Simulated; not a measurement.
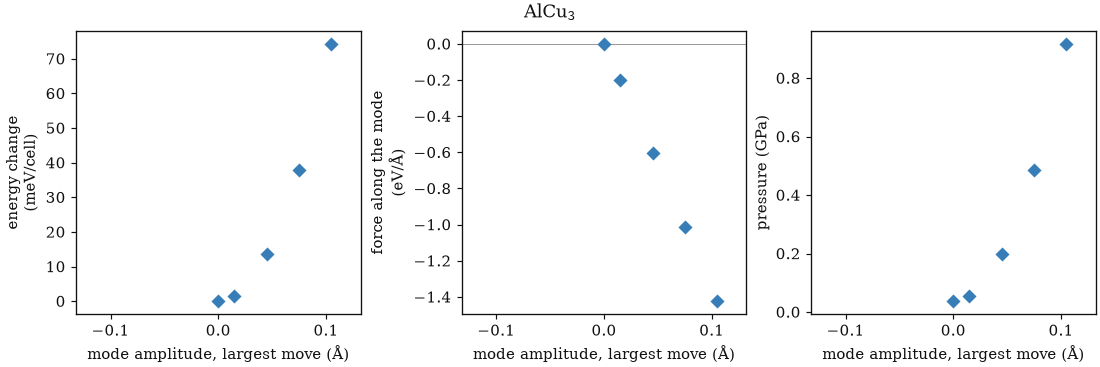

The picture above shows the energy change, force along the mode and pressure against mode amplitude for AlCu₃, space group Pm-3m (No. 221).

Structure:
```yaml
crystal:
  lattice:
    - [3.64182, 0.00000, 0.00000]
    - [0.00000, 3.64182, 0.00000]
    - [0.00000, 0.00000, 3.64182]
  atoms:
    - { symbol: Al, position: [0.00000, 0.00000, 0.00000] }
    - { symbol: Cu, position: [0.50000, 0.50000, 0.00000] }
    - { symbol: Cu, position: [0.50000, 0.00000, 0.50000] }
    - { symbol: Cu, position: [0.00000, 0.50000, 0.50000] }
```

Displacement pattern for amplitude 1 (x, y, z for each atom, in the order of the cell):
| atom | x | y | z |
| --- | --- | --- | --- |
| Al1 | 0.63 | 0.00 | 0.00 |
| Cu2 | 0.37 | 0.00 | 0.00 |
| Cu3 | 0.37 | 0.00 | 0.00 |
| Cu4 | −1.00 | 0.00 | 0.00 |

How it was computed, with an electronic-structure code: a normal mode of the cell frozen into a crystal at growing amplitude, by plane-wave density functional theory with PAW datasets, free energies less that of the undisturbed cell, pressure positive in compression; scalar-relativistic. Level: r2SCAN, no spin polarisation.

- wave cutoff: 500 eV
- k mesh: 14×14×14
- occupations: Gaussian
- smearing width: 0.15 eV
- k shift: (0, 0, 0) (mesh steps)
- start: relaxed

The points at mode amplitude −0.09, −0.03, 0.06 and 0.12 follow from computed ones by symmetry.

The points at mode amplitude −0.120 Å, −0.090 Å, −0.060 Å, −0.030 Å, 0.030 Å, 0.060 Å, 0.090 Å and 0.120 Å are left out of the plot. What values does the calculation give there?

```
mode amplitude, largest move (Å)  energy change (meV/cell)  force along the mode (eV/Å)  pressure (GPa)
                          -0.120                      97.2                         1.63           1.187
                          -0.090                      54.5                         1.22           0.683
                          -0.060                      24.2                         0.81           0.324
                          -0.030                       6.0                         0.40           0.109
                           0.030                       6.0                        -0.40           0.109
                           0.060                      24.2                        -0.81           0.324
                           0.090                      54.5                        -1.22           0.683
                           0.120                      97.2                        -1.63           1.187
```

Run times: 9 of the runs behind this (r2SCAN single point; inputs of 4 atoms) needed 26 to 57 s of wall time each (median 42 s), on 1 to 2 threads of Arm Neoverse V2 or virtual AMD Turin (Zen 5). Launch command of the longest: `dft run input.yaml --threads 2 --pin off --max-ram 5120MiB --backend cpu --events-out ev --progress --plain --runs-dir out`. The hosts were shared, and the program was a development build.
